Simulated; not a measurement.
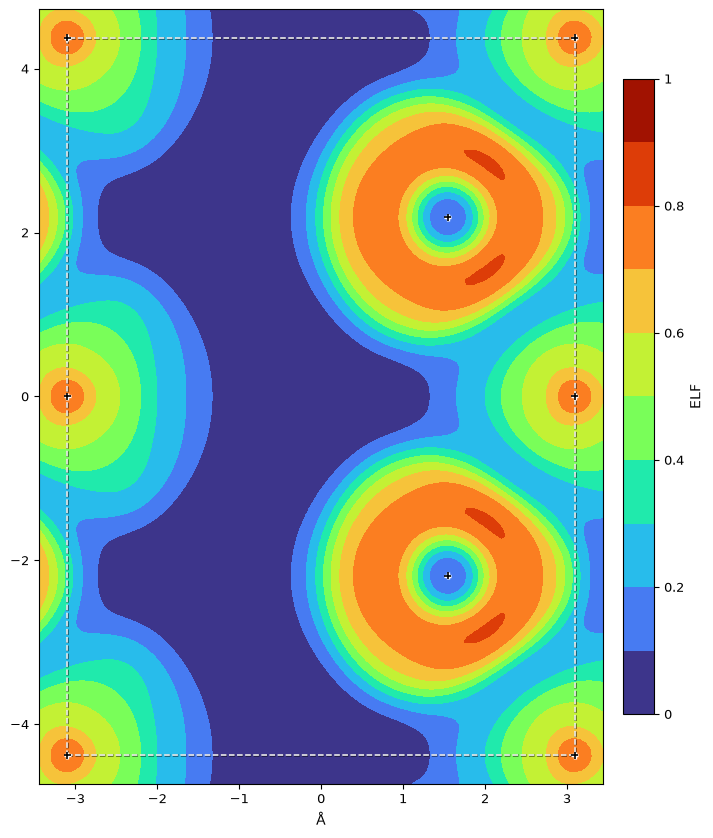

The electron localisation function on a plane through atoms (crosses mark nuclei in the plane).

Method: DFT, PBEsol, PAW with the program's default frozen-core files, scalar-relativistic.

Candidates:
A. HgSe, a = 6.19 Å, b = 6.19 Å, c = 6.19 Å, α = 90.00°, β = 90.00°, γ = 90.00°. Space group F-43m.
B. TaN, a = 5.20 Å, b = 5.20 Å, c = 2.91 Å, α = 90.00°, β = 90.00°, γ = 120.00°. Space group P-62m; computed pressure about −4 GPa in this cell.
C. SnP, a = 3.83 Å, b = 3.83 Å, c = 6.02 Å, α = 90.00°, β = 90.00°, γ = 90.00°. Space group I4mm; changed on purpose from its base cell (zz strain of +1 %, PAW files); computed without spin polarisation.

**Which candidate gave the map?**

Candidate A: HgSe on the (101) plane of the conventional cell, which holds Hg and Se. Hg–Se (2.68 Å): the ELF is about 0.35 at the midpoint and 0.20 at its lowest between the atoms.

Run times: 3 timed runs behind this (inputs of 2 to 6 atoms) took 4.7 to 28 s of wall time each, on 1 to 2 threads of Intel Xeon 6975P-C (Granite Rapids). The hosts were shared, and the program was a development build.
